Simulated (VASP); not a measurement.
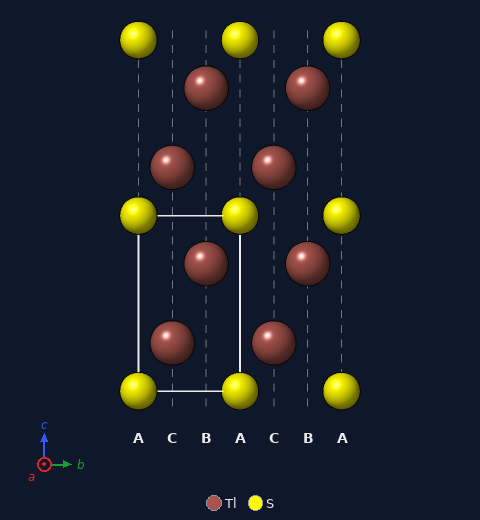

The picture looks along a close-packed row of the hexagonal mesh; c points upwards. The dashed lines mark the three columns A (0, 0), B (1/3, 2/3) and C (2/3, 1/3). The sequence starts with the first layer at or above the cell's origin.

Tl2S (space group P-3m1, No. 164). Coordinates: an entry of the Crystallography Open Database, as set up for an electronic-structure calculation.

### Give the sequence of layers in one repeat, with element and column.

S(A) – Tl(C) – Tl(B) (three layers in 6.06 Å).

Timing: the PBE single point behind this (3 atoms in its input) took 1.8 min of wall time on one MPI rank of AMD EPYC 7R43 (Zen 3). The host was shared with other jobs, which can slow a run.
